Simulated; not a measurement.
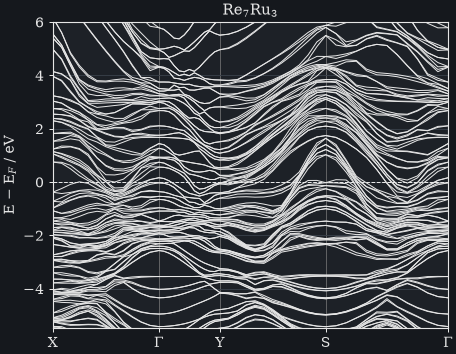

Write a caption that states what the plot shows.

Band structure of a (010) slab cut from Re₃Ru (Imm2), of composition Re₇Ru₃ (not the bulk's), ended by ReRu planes, 10 atoms in the cell. DFT PBEsol, spin-orbit coupling, plane waves, PAW, 13×7×1 k mesh, 420 eV cutoff, Gaussian smearing of 0.1 eV. Energies are counted from the Fermi level.

A metal: bands cross the Fermi level along this path. Bands cross the Fermi level on every line of the path.

The PBEsol single point with spin-orbit coupling behind this (10 atoms in its input) took 16 min of wall time on 4 threads of Arm Neoverse V2, with a peak memory of 6 GiB. The host was shared, and the program was a development build.
